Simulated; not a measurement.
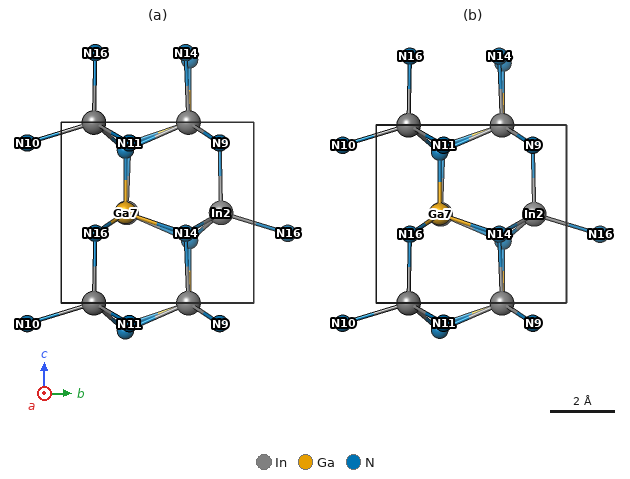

The structure of solid In3GaN4 (set up in P6_3mc) before (left) and after (right) a relaxation, at one scale.

The picture is a ball-and-stick view of the cell of the calculation, seen along the a axis.

The calculation used DFT PBEsol, scalar-relativistic, plane waves, PAW. Settings: plane-wave cutoff 420 eV; k-point mesh 6 × 6 × 6; occupations gaussian; smearing width 0.1 eV; no spin polarisation; cell and atoms relaxed; force threshold 0.005 eV/Å; at most 80 steps.

Describe what moved and what it gained.

After 4 accepted moves (6 points after the start) the energy has fallen by 0.151 eV per cell of the calculation. Largest force component: 0.11 eV/Å at the start, 0.0022 eV/Å at the end. The pressure goes from −5.16 to 0.00 GPa. The SCF was repeated twice at an unchanged geometry on a basis and grid sized afresh for the cell, which shifted the energy by 19.0 meV per cell of the calculation at most. The largest moves relative to the cell, 0.007 Å, are those of N atoms. By element the largest moves are N 0.007 Å, In 0.005 Å. Ga stays in place. The drawn cell changes as follows: a = b 6.971 → 6.890 Å (−1.2 %), c 5.668 → 5.585 Å (−1.5 %); the volume changes by −3.8 %. Among the contacts that change: In–N 2.190 → 2.161 Å, In–N 2.159 → 2.130 Å, Ga–N 1.995 → 1.972 Å, Ga–N 1.965 → 1.943 Å. The space group stays P6_3mc (No. 186).

Cost: the PBEsol cell relaxation behind this (16 atoms in its input) needed 40 s of wall time on 4 threads of AMD EPYC 9R45 (Zen 5), with a peak memory of 1.2 GiB. The command was `dft run input.yaml --threads 4 --pin off --max-ram 10240MiB --backend cpu --events-out ev --progress --plain --runs-dir out`. The host was shared with other jobs. The program was a development build.
